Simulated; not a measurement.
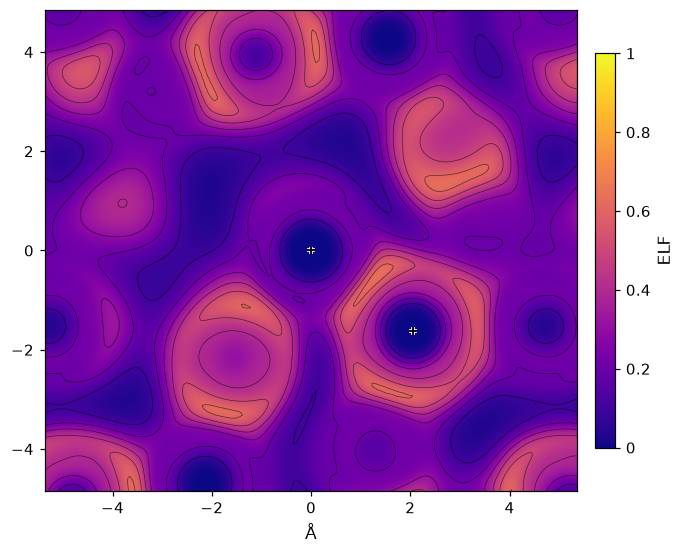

The ELF on a plane through atoms (crosses mark nuclei in the plane).

The calculation used an electronic-structure code, DFT LDA, scalar-relativistic, plane waves, PAW.

Candidates:
A. ZnSb, a = 6.10 Å, b = 7.57 Å, c = 7.97 Å, α = 90.00°, β = 90.00°, γ = 90.00°. Space group Pbca.
B. GaSb, a = 6.05 Å, b = 6.05 Å, c = 6.05 Å, α = 90.00°, β = 90.00°, γ = 90.00°. Space group F-43m; a generated structure, not necessarily the stable one.

### Which system is this?

Candidate A: ZnSb on the (111) plane of the conventional cell, which holds Zn and Sb. Zn–Sb (2.62 Å): the ELF peaks at about 0.60 between the atoms.

Timing: of two timed runs behind this (LDA cell relaxation), the shorter needed 2.5 s of wall time and the longer 3.3 min, on 4 to 8 threads of Intel Xeon 6975P-C (Granite Rapids) or Intel Xeon Platinum 8488C (Sapphire Rapids). Shared hosts; development build.
